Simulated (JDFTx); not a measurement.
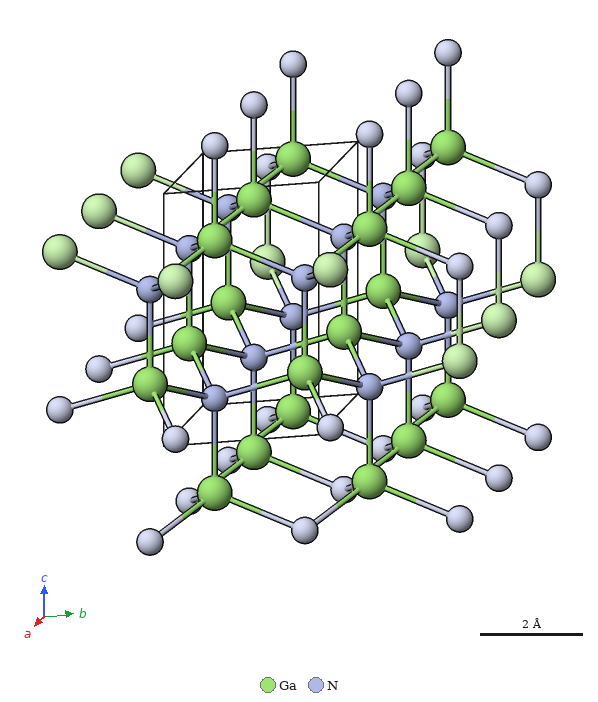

Figure 1. The input geometry (ball-and-stick view of the cell of the calculation, repeated 3 × 2 × 1, seen slightly off an axis; neighbours outside the cell are drawn fainter).

Single-point calculation of GaN

- system: GaN (P6₃mc, 4 atoms in the cell)
- method: Kohn-Sham DFT of a periodic cell, BLYP, PseudoDojo-SR-PBE-0.5-standard, no spin polarisation (JDFTx 1.7.0 (patched build))

The structure derives from an entry of the Crystallography Open Database.

## What the program printed
```
*************** JDFTx 1.7.0 (patched build) ***************

Input parsed successfully to the following command list (including defaults):
[... the input with its defaults ...]

---------- Setting up symmetries ----------

Found 24 point-group symmetries of the bravais lattice
Found 12 space-group symmetries with basis
Applied RMS atom displacement 3.74537e-10 bohrs to make symmetries exact.

---------- Initializing the Grid ----------
R =
[      6.00933     -3.00466            0  ]
[            0      5.20423            0  ]
[            0            0      9.76233  ]
unit cell volume = 305.306
G =
[    1.04557   0.603661         -0  ]
[          0    1.20732          0  ]
[          0         -0   0.643616  ]
Minimum fftbox size, Smin = [  52  52  84  ]
Chosen fftbox size, S = [  54  54  84  ]

---------- Initializing tighter grid for wavefunction operations ----------
R =
[      6.00933     -3.00466            0  ]
[            0      5.20423            0  ]
[            0            0      9.76233  ]
unit cell volume = 305.306
G =
[    1.04557   0.603661         -0  ]
[          0    1.20732          0  ]
[          0         -0   0.643616  ]
Minimum fftbox size, Smin = [  36  36  60  ]
Chosen fftbox size, S = [  36  36  60  ]

---------- Exchange Correlation functional ----------
Initialized LibXC exchange functional 'Becke 88'
Initialized LibXC correlation functional 'Lee, Yang & Parr'

---------- Setting up pseudopotentials ----------
Width of ionic core gaussian charges (only for fluid interactions / plotting) set to 0

Reading pseudopotential file 'pseudo/Ga.upf':
  'Ga' pseudopotential, 'PBE' functional
  Generated using ONCVPSP code by D. R. Hamann
  13 valence electrons, 3 orbitals, 6 projectors, 1001 radial grid points, with lMax = 2
    3D    l: 2   occupation: 10.0   eigenvalue: -0.703915
    4S    l: 0   occupation:  2.0   eigenvalue: -0.328859
    4P    l: 1   occupation:  1.0   eigenvalue: -0.094784
  Core radius for overlap checks: 1.84 bohrs.

Reading pseudopotential file 'pseudo/N.upf':
  'N' pseudopotential, 'PBE' functional
  Generated using ONCVPSP code by D. R. Hamann
  5 valence electrons, 2 orbitals, 4 projectors, 1001 radial grid points, with lMax = 1
    2S    l: 0   occupation:  2.0   eigenvalue: -0.682907
    2P    l: 1   occupation:  3.0   eigenvalue: -0.260548
  Core radius for overlap checks: 1.31 bohrs.

Initialized 2 species with 4 total atoms.

Folded 1 k-points by 10x10x5 to 500 k-points.

---------- Setting up k-points, bands, fillings ----------
Adding inversion symmetry to k-mesh for non-inversion-symmetric unit cell.
Reduced to 42 k-points under symmetry.
Computing the number of bands and number of electrons
Calculating initial fillings.
nElectrons:  36.000000   nBands: 25   nStates: 42

----- Setting up reduced wavefunction bases (one per k-point) -----
average nbasis = 3968.638 , ideal nbasis = 3969.208

---------- Setting up ewald sum ----------
Optimum gaussian width for ewald sums = 2.132122 bohr.
Real space sum over 1089 unit cells with max indices [  5  5  4  ]
Reciprocal space sum over 2873 terms with max indices [  6  6  8  ]

---------- Allocating electronic variables ----------
Initializing wave functions:  linear combination of atomic orbitals
Ga pseudo-atom occupations:   s ( 2 )  p ( 1 )  d ( 10 )
N pseudo-atom occupations:   s ( 2 )  p ( 3 )
	FillingsUpdate:  mu: +0.623014936  nElectrons: 36.000000
LCAOMinimize: Iter:   0  F: -153.6495169223160246  |grad|_K:  6.858e-03  alpha:  1.000e+00
	FillingsUpdate:  mu: +0.480333781  nElectrons: 36.000000
LCAOMinimize: Iter:   1  F: -153.9394426689549960  |grad|_K:  4.841e-04  alpha:  3.569e-01  linmin: -3.541e-01  cgtest:  9.394e-01
LCAOMinimize: Encountered beta<0, resetting CG.
[... 6 lines of inner loops ...]
	FillingsUpdate:  mu: +0.470716711  nElectrons: 36.000000
LCAOMinimize: Iter:   5  F: -153.9407789972580360  |grad|_K:  1.823e-08  alpha:  7.707e-01  linmin: -2.398e-02  cgtest:  8.601e-02
LCAOMinimize: Encountered beta<0, resetting CG.
LCAOMinimize: Converged (|Delta F|<1.000000e-06 for 2 iters).

-------- Electronic minimization -----------
Will mix electronic density at each iteration.
	FillingsUpdate:  mu: +0.470716711  nElectrons: 36.000000
	FillingsUpdate:  mu: +0.455607167  nElectrons: 36.000000
SCF: Cycle:  0   F: -154.032573380650888   dF: -9.179e-02   |Residual|: 8.505e-02   |deigs|: 3.334e-02
	FillingsUpdate:  mu: +0.448836785  nElectrons: 36.000000
SCF: Cycle:  1   F: -154.037033815018816   dF: -4.460e-03   |Residual|: 3.401e-02   |deigs|: 5.108e-03
	FillingsUpdate:  mu: +0.449715261  nElectrons: 36.000000
SCF: Cycle:  2   F: -154.037231100322600   dF: -1.973e-04   |Residual|: 1.312e-02   |deigs|: 1.311e-03
	FillingsUpdate:  mu: +0.450533087  nElectrons: 36.000000
SCF: Cycle:  3   F: -154.037252284787343   dF: -2.118e-05   |Residual|: 2.795e-03   |deigs|: 7.335e-04
	FillingsUpdate:  mu: +0.450844998  nElectrons: 36.000000
SCF: Cycle:  4   F: -154.037256151028998   dF: -3.866e-06   |Residual|: 5.214e-04   |deigs|: 7.413e-04
	FillingsUpdate:  mu: +0.450892141  nElectrons: 36.000000
SCF: Cycle:  5   F: -154.037256810334213   dF: -6.593e-07   |Residual|: 2.682e-04   |deigs|: 1.123e-04
	FillingsUpdate:  mu: +0.450911363  nElectrons: 36.000000
SCF: Cycle:  6   F: -154.037256996891273   dF: -1.866e-07   |Residual|: 3.716e-05   |deigs|: 8.034e-05
	FillingsUpdate:  mu: +0.450909574  nElectrons: 36.000000
SCF: Cycle:  7   F: -154.037257056722268   dF: -5.983e-08   |Residual|: 2.161e-05   |deigs|: 7.622e-05
	FillingsUpdate:  mu: +0.450908675  nElectrons: 36.000000
SCF: Cycle:  8   F: -154.037257078407919   dF: -2.169e-08   |Residual|: 7.568e-06   |deigs|: 8.040e-05
	FillingsUpdate:  mu: +0.450908383  nElectrons: 36.000000
SCF: Cycle:  9   F: -154.037257087541803   dF: -9.134e-09   |Residual|: 5.239e-06   |deigs|: 8.910e-05
	FillingsUpdate:  mu: +0.450908310  nElectrons: 36.000000
SCF: Cycle: 10   F: -154.037257090732794   dF: -3.191e-09   |Residual|: 3.216e-06   |deigs|: 5.684e-05
	FillingsUpdate:  mu: +0.450908040  nElectrons: 36.000000
SCF: Cycle: 11   F: -154.037257092077965   dF: -1.345e-09   |Residual|: 1.225e-06   |deigs|: 4.640e-05
	FillingsUpdate:  mu: +0.450907997  nElectrons: 36.000000
SCF: Cycle: 12   F: -154.037257092572673   dF: -4.947e-10   |Residual|: 4.963e-07   |deigs|: 8.092e-05
	FillingsUpdate:  mu: +0.450907992  nElectrons: 36.000000
SCF: Cycle: 13   F: -154.037257092800957   dF: -2.283e-10   |Residual|: 5.141e-07   |deigs|: 1.141e-04
SCF: Converged (|Delta E|<1.000000e-09 for 2 iters).

Setting wave functions to eigenvectors of Hamiltonian
Converging empty states (this may take a while): |deigs|: 1.006e-03

# Stress tensor in Cartesian coordinates [Eh/a0^3]:
[ -0.000425386            0            0  ]
[            0 -0.000425386            0  ]
[            0            0 -0.000509872  ]

# Ionic positions in cartesian coordinates:
ion Ga   3.004664538183334   1.734743879900000   4.881162579900000 1
ion Ga   0.000000000016667   3.469487759800000   0.000000000000000 1
ion N   3.004664538183334   1.734743879900000   8.542034514799999 1
ion N   0.000000000016667   3.469487759800000   3.660871934900000 1

# Forces in Cartesian coordinates:
force Ga  -0.000000000000000  -0.000000000000000  -0.002511570860464 1
force Ga   0.000000000000000  -0.000000000000000  -0.002511570860464 1
force N   0.000000000000000  -0.000000000000000   0.002510519337233 1
force N   0.000000000000000  -0.000000000000000   0.002510519337233 1

# Energy components:
   Eewald =     -117.0034741840106420
       EH =       43.6011785051870362
     Eloc =     -113.7062868208807060
      Enl =      -78.5292781594413185
      Exc =      -47.8358243523295528
 Exc_core =       19.4134003775059902
       KE =      140.0230275411690286
-------------------------------------
     Etot =     -154.0372570928001892
       TS =        0.0000000000007787
-------------------------------------
        F =     -154.0372570928009566

IonicMinimize: Iter:   0  F: -154.037257092800957  |grad|_K:  1.450e-03
IonicMinimize: None of the convergence criteria satisfied after 0 iterations.

#--- Lowdin population analysis ---
# oxidation-state Ga +0.851 +0.851
# oxidation-state N -0.821 -0.821

Dumping 'run.eigStats' ...
	eMin: -0.176701 at state 0 ( [ +0.000000 +0.000000 +0.000000 ] spin 0 )
	HOMO: +0.411769 at state 0 ( [ +0.000000 +0.000000 +0.000000 ] spin 0 )
	mu  : +0.450908
	LUMO: +0.487385 at state 0 ( [ +0.000000 +0.000000 +0.000000 ] spin 0 )
	eMax: +0.897996 at state 41 ( [ +0.300000 +0.300000 +0.400000 ] spin 0 )
	HOMO-LUMO gap: +0.075616
	Optical gap  : +0.075616 at state 0 ( [ +0.000000 +0.000000 +0.000000 ] spin 0 )
Done!
```

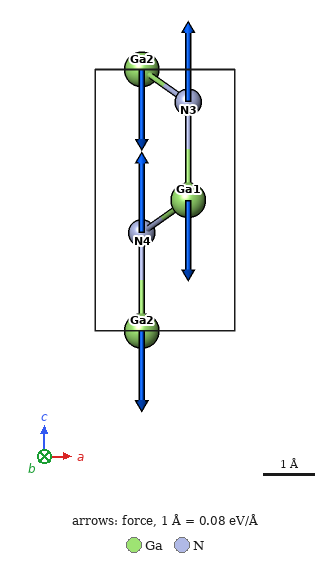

Figure 2. Forces on the atoms as blue arrows (ball-and-stick view of the cell of the calculation, along the b axis; atoms are numbered from 1 in the order of the input). The largest act on Ga1, Ga2 (0.13 eV/Å); N3, N4 (0.13 eV/Å). The geometry is not a stationary point of this energy.

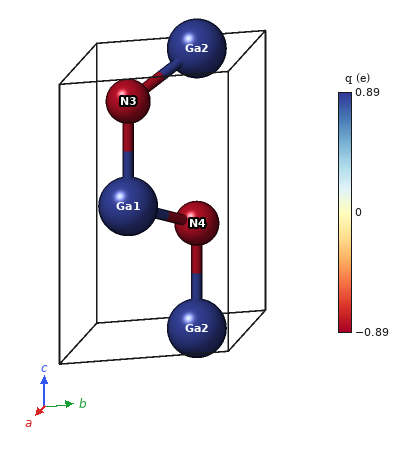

Figure 3. Löwdin charges, as the colour of each atom (ball-and-stick view of the cell of the calculation, seen slightly off an axis; atoms are numbered from 1 in the order of the input). By element: Ga +0.85 and N −0.82 e.

This output came from the following input.

## The input
```
lattice \
    6.0093290763    -3.0046645382     0.0000000000 \
    0.0000000000     5.2042316397     0.0000000000 \
    0.0000000000     0.0000000000     9.7623251598
coords-type Cartesian
ion Ga     3.0046645385     1.7347438797     4.8811625799 1
ion Ga    -0.0000000003     3.4694877600     0.0000000000 1
ion N      3.0046645385     1.7347438797     8.5420345148 1
ion N     -0.0000000003     3.4694877600     3.6608719349 1

ion-species pseudo/Ga.upf
ion-species pseudo/N.upf
elec-cutoff 42 336
elec-ex-corr gga-x-b88 gga-c-lyp
kpoint-folding 10 10 5
elec-smearing Fermi 0.0018374661
elec-n-bands 25
electronic-SCF nIterations 100 energyDiffThreshold 1e-09
electronic-minimize nIterations 30 energyDiffThreshold 1e-7
converge-empty-states yes
forces-output-coords Cartesian

dump-name run.$VAR
dump End Ecomponents EigStats BandEigs Kpoints Forces Stress ElecDensity
```

Launch command:
```bash
jdftx -c 1 -i GaN.in -o GaN.out
```

## Key numbers

| quantity | value |
| --- | --- |
| outcome | converged |
| space group (tolerance 0.01 Å) | P6₃mc (186) |
| electrons treated | 36 |
| free energy | −4191.5673 eV |
| gap on the k-point mesh | 2.06 eV |
| pressure | 13.34 GPa |
| largest force (length of the vector) | 0.129 eV/Å |
| hardware | 1 thread of Arm Neoverse V2, 24 GiB of memory available, shared host |
| wall time | 2.5 min |
| peak memory | 0.25 GiB |

## Remarks

The cell is under a pressure of 13.3 GPa at this level, so it is not at its equilibrium volume.
